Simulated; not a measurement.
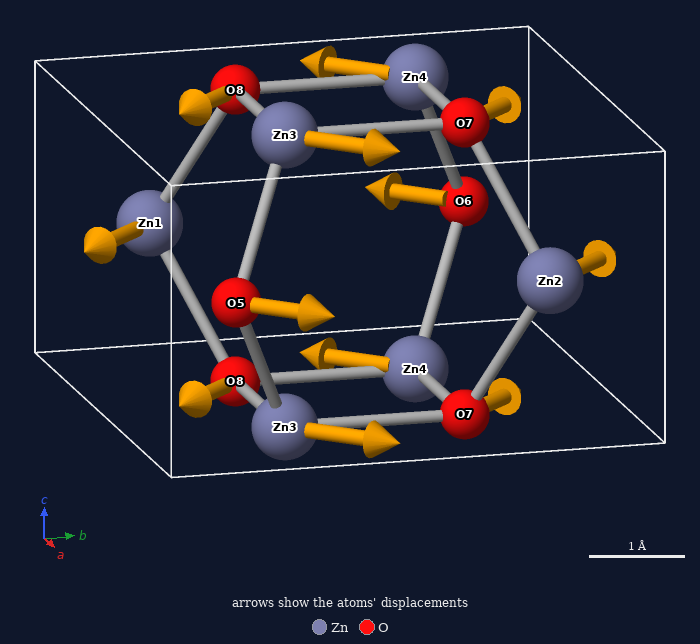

The lowest optical mode of crystalline ZnO, space group P4₂/mnm (No. 136), at the zone centre. The orange arrows give the relative displacements of the atoms. A ball-and-stick model of the cell of the calculation, seen slightly off an axis.

All numbers below come from an electronic-structure code, DFT LDA, scalar-relativistic, plane waves, PAW. Settings: plane-wave cutoff 420 eV; k-point mesh 6 × 6 × 8; occupations fixed; no spin polarisation.

Frequencies are those without the non-analytic (LO–TO) term.

Question: Is the structure stable against all modes at this point?

Answer: Yes: this softest mode has a real frequency, and so have all others here. That speaks for this wave vector alone: the rest of the zone isn't judged here. This is the B₁g mode at 1.42 THz, the lowest optical level, Raman-active by symmetry. Atoms of one kind move against one another, with no net shift of any sublattice; it mainly bends the O–Zn bonds; the kinetic energy is shared as Zn 84 %, O 16 %.

Time and hardware: the LDA phonon run behind this took 11 min (wall time) on 2 threads of Intel Xeon at 2.5 GHz (Skylake/Cascade Lake), with a peak memory of 2.7 GiB. The host was shared, so the time is rough. The program was a development build.
